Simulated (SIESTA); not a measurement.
## Ti2C: 6 runs along one coordinate

System: Ti2C (R-3m, 3 atoms in the cell).
Method: Kohn-Sham DFT of a periodic cell, LDA, PseudoDojo 0.4 standard, converted to PSML, no spin polarisation (SIESTA 5.4.2).

The 6 runs differ only in the geometry, by an even scaling of the cell at fixed fractional positions. The structure derives from a Materials Project entry.

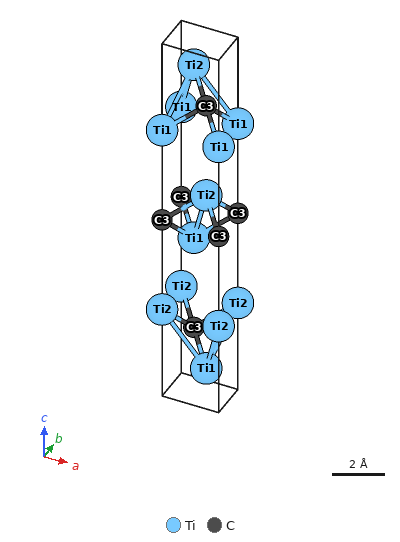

Figure 1. The structure of run 4 (ball-and-stick view of the cell 3 times as large as that of the calculation, set on its symmetry axes, seen at an oblique angle; atoms are numbered from 1 in the order of the input). An atom can appear more than once, as a periodic image.

### Input of run 4
```
SystemName                      Ti2C
SystemLabel                     Ti2C
NumberOfSpecies                 2
NumberOfAtoms                   3
%block ChemicalSpeciesLabel
  1  22 Ti
  2   6 C
%endblock ChemicalSpeciesLabel

LatticeConstant                 1.0 Ang
%block LatticeVectors
     1.5406981810     0.8895225095     4.8137698526
    -1.5406981810     0.8895225095     4.8137698526
     0.0000000000    -1.7790450191     4.8137698526
%endblock LatticeVectors
AtomicCoordinatesFormat         Fractional
%block AtomicCoordinatesAndAtomicSpecies
     0.7545021700     0.7545021700     0.7545021700  1  Ti
     0.2454978300     0.2454978300     0.2454978300  1  Ti
     0.5000000000     0.5000000000     0.5000000000  2  C
%endblock AtomicCoordinatesAndAtomicSpecies

%block kgrid.MonkhorstPack
   10   0   0  0.0
    0  10   0  0.0
    0   0  10  0.0
%endblock kgrid.MonkhorstPack
XC.Functional                   LDA
XC.Authors                      PW92
PAO.BasisSize                   DZP
PAO.EnergyShift                 0.003 Ry
Mesh.Cutoff                     800 Ry
OccupationFunction              FD
ElectronicTemperature           0.05 eV
MaxSCFIterations                120
SCF.MustConverge                false
SCF.Mixer.Method                Pulay
SCF.Mixer.Weight                0.25
SCF.Mixer.History               8
SCF.DM.Tolerance                5.0e-05
SCF.H.Tolerance                 1.0e-03 eV
WriteForces                     true
Charge.Mulliken                 end
BandLinesScale                  ReciprocalLatticeVectors
%block BandLines
    1    0.000000   0.000000   0.000000  \Gamma
   12    0.500000   0.000000   0.000000  L
    8    0.500000   0.189431  -0.189431  B1
    1    0.810569   0.500000   0.189431  B
   13    0.500000   0.500000   0.500000  Z
    7    0.000000   0.000000   0.000000  \Gamma
   15    0.344715   0.000000  -0.344715  X
    1    0.655285   0.344715   0.000000  Q
    7    0.500000   0.500000   0.000000  F
    2    0.655285   0.655285   0.189431  P1
   11    0.500000   0.500000   0.500000  Z
    1    0.500000   0.000000   0.000000  L
    5    0.810569   0.344715   0.344715  P
%endblock BandLines
%block PAO.Basis
  Ti 5
  n=3 0 2
    3.157 0.000
  n=4 0 2
    8.686 0.000
  n=3 1 2
    3.575 0.000
  n=4 1 1
    8.686
  n=3 2 2
    6.229 0.000
%endblock PAO.Basis
```

Command:
```bash
siesta < Ti2C.fdf > Ti2C.out 2>&1
```

Lattice vectors (Å) and fractional positions of run 4:
```
   1.540698    0.889523    4.813770
  -1.540698    0.889523    4.813770
   0.000000   -1.779045    4.813770
Ti  0.754502  0.754502  0.754502
Ti  0.245498  0.245498  0.245498
C   0.500000  0.500000  0.500000
```

Run 3 has the same physical settings and fractional positions; its lattice vectors (Å) are:
```
   1.530358    0.883552    4.781462
  -1.530358    0.883552    4.781462
   0.000000   -1.767105    4.781462
```

### Results, with one run withheld

| run | volume per atom (Å³) | free energy per atom, from the lowest run given (meV) | pressure (GPa) |
| --- | --- | --- | --- |
| 1 | 12.403 | 2.83 | 4.01 |
| 2 | 12.667 | 0.00 | −0.49 |
| 3 | 12.931 | ? | ? |
| 4 | 13.194 | 14.75 | −8.21 |
| 5 | 13.458 | 31.01 | −11.48 |
| 6 | 13.722 | 52.40 | −14.43 |

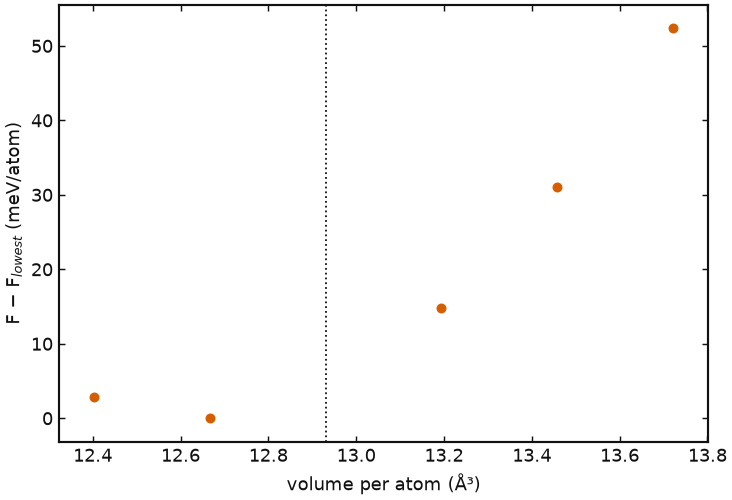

Figure 2. Free energy per atom of the runs given; the dotted line marks run 3.

What should run 3 give?

A cubic polynomial in V^(−2/3) (the Birch–Murnaghan form), fitted to the 5 runs given, misses them by under 0.01 meV per atom. With x = V^(−2/3) − 0.18019 Å⁻², it reads F = 9.2049 − 4471.7 x + 5.3954e+05 x² + 1.707e+05 x³ (meV per atom). At run 3 it gives 4.23 meV per atom, and the run itself gives 4.19. The slope of the fit gives a pressure −dF/dV of −4.56 GPa there, and the run prints −4.53 GPa. The fit has its minimum at 12.636 Å³ per atom, where V d²F/dV² gives 207 GPa. Cell shape and fractional positions are held, so this is the stiffness under even scaling; the relaxed bulk modulus wasn't computed.

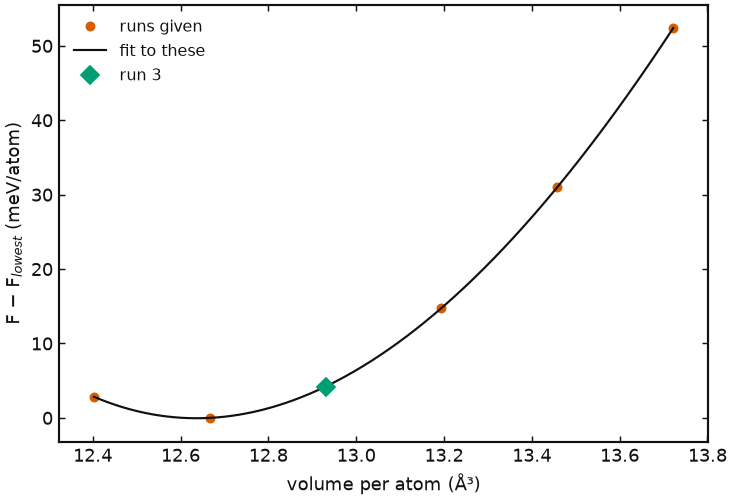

Figure 3. The fit and the withheld run.

### Some lines of the output (run 3)
```
[...]
outcell: Cell volume (Ang**3)        :     38.7916
stepf: Fermi-Dirac step function
siesta: Etot    =     -3384.546976
siesta: FreeEng =     -3384.557507
        iscf     Eharris(eV)        E_KS(eV)     FreeEng(eV)     dDmax    Ef(eV) dHmax(eV)
siesta: E_KS(eV) =            -3395.4725
siesta: E_KS - E_eggbox =     -3395.4725
siesta: Etot    =     -3395.472501
siesta: FreeEng =     -3395.488768
siesta:         Fermi =      -7.757800
siesta: Cell volume =         38.791552 Ang**3
    Orbital volume contribution        =           3.573266 eV
```

Notes: Points of doubt noted for this run: mulliken charges of long orbitals. With a small basis of atomic orbitals these values can differ much from converged plane-wave results.

Wall-clock times with 3 atoms in the input: LDA band structure, 5.2 min; LDA single point (5 runs), 5 to 5.7 min each. They ran on one thread of Arm Neoverse V2. The times give a sense of scale, and aren't a controlled comparison. The hosts were shared with other jobs.
